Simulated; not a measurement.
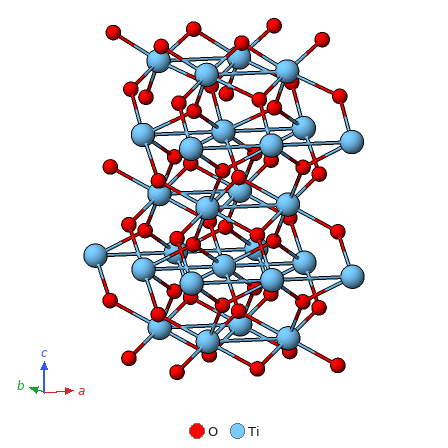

System: CO on a slab of content TiO₂. The picture shows the clean slab (repeated in the plane, vacuum cut away).

Starting cell:
```xyz
15
Lattice="2.9390 0.0000 0.0000 0.0000 4.5912 0.0000 0.0000 0.0000 27.9782" Properties=species:S:1:pos:R:3 pbc="T T T"
O     0.0000    1.3977    8.5001
Ti    1.4695    2.2956    9.3979
O     0.0000    3.1935   10.2957
O     1.4695    0.8979   10.7957
Ti    0.0000    0.0000   11.6935
O     1.4695    3.6933   12.5913
O     0.0000    1.3977   13.0913
Ti    1.4695    2.3234   13.9866
O     0.0000    3.1721   14.8883
O     1.4695    0.8807   15.4160
Ti    0.0000    0.0575   16.3135
O     1.4695    3.6112   17.1778
O     0.0000    1.2146   17.7622
Ti    1.4695    2.4025   18.5515
O     0.0000    2.8905   19.5347
```

Input of one of the runs behind the figure:
```
crystal:
  lattice:
    - [2.9389940179, 0.0, 0.0]
    - [0.0, 4.5912476121, 0.0]
    - [0.0, 0.0, 31.128235525]
  atoms:
    - { symbol: O, position: [0.0, 0.3044387438, 0.2730639837] }
    - { symbol: Ti, position: [0.5, 0.5, 0.3019082191] }
    - { symbol: O, position: [0.0, 0.6955612562, 0.3307524544] }
    - { symbol: O, position: [0.5, 0.1955612562, 0.3468112993] }
    - { symbol: Ti, position: [0.0, 0.0, 0.3756555345] }
    - { symbol: O, position: [0.5, 0.8044387438, 0.4044997699] }
    - { symbol: O, position: [0.0, 0.3044387438, 0.4205586147] }
    - { symbol: Ti, position: [0.5, 0.5060505807, 0.449321583] }
    - { symbol: O, position: [0.0, 0.6909100233, 0.4782932568] }
    - { symbol: O, position: [0.5, 0.1918222588, 0.4952450027] }
    - { symbol: Ti, position: [0.0, 0.0125300627, 0.5240772791] }
    - { symbol: O, position: [0.5, 0.7865488742, 0.5518398004] }
    - { symbol: O, position: [0.0, 0.2645517766, 0.5706134231] }
    - { symbol: Ti, position: [0.5, 0.523289116, 0.5959736425] }
    - { symbol: O, position: [0.0, 0.6295820726, 0.6275556929] }
    - { symbol: C, position: [0.0, 0.6295820726, 0.6751009512] }
    - { symbol: O, position: [0.0, 0.6295820726, 0.712044902] }
basis:
  ecutwfc: 420
kpoints:
  mp_grid: { grid: [9, 6, 1] }
hamiltonian:
  xc: pbesol
scf:
  occupations: { method: gaussian, width: 0.05 }
output:
  forces: true
  eigenvalues: true
  write_density: true
  write_potential: true
  elf: true
  volumetric_format: npy
relax:
  adjacent_minimum: "off"
  f_tol: 0.03
  max_steps: 70
  constraints: [{ sites: [0, 1, 2, 3, 4, 5, 6] }]
efield:
  axis: 3
  dipole_correction: true
  ramp_width: 0.04
```

Command:
```bash
dft run input.yaml --threads 2 --pin off --max-ram 5120MiB --backend cpu --events-out ev --progress --plain --runs-dir out
```

How it was computed, with an electronic-structure code: adsorption at several starting sites on a slab cut from the named crystal, one adsorbate a surface cell, the lower planes held, the adsorption energy counts from the clean slab and the free, spin-polarised adsorbate, negative where bound, plane waves with PAW datasets, Γ-centred k mesh. Level: PBEsol, no spin polarisation.

```tsv
setting	value
crystal formula	TiO2
crystal space group number	136
Miller index h	1
Miller index k	0
Miller index l	0
top plane	O
bottom plane	O
planes	15
surface cell	(1, 1)
slab thickness as cut	10.98 Å
vacuum	17 Å
surface area	13.49 Å²
wave cutoff	420 eV
k mesh	9×6×1
occupations	Gaussian
smearing width	0.05 eV
boundary	dipole corrected
adsorbate	CO
```

Sites are named by a rule of distances and placed in fractions of the cell vectors a and b; the slab's top layers relax too; key: 1 = top site at (0.00, 0.63); 2 = hollow site at (0.50, 0.02).

What does the calculation give for the adsorption energy of each starting site?

The adsorbate slid sideways from no. 2 (by 0.8 Å). Among these starts the lowest is no. 2, at −0.353 eV; no. 1 is 0.377 eV higher.

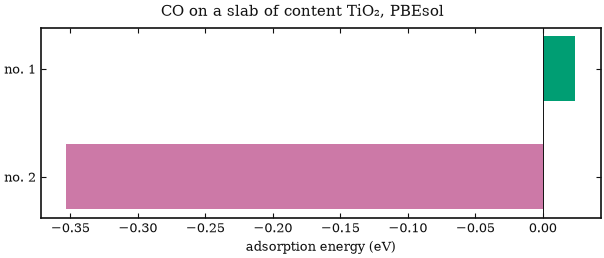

Keep in mind: odd k mesh can miss points on the zone edge; xc potential rough in thin density.

Cost: 3 timed runs behind this (PBEsol relaxation; inputs of 15 to 17 atoms) took 4.3 to 14 min of wall time each, on 2 threads of Arm Neoverse V1 or Intel Xeon 6975P-C (Granite Rapids). The hosts were shared with other jobs. The program was a development build.
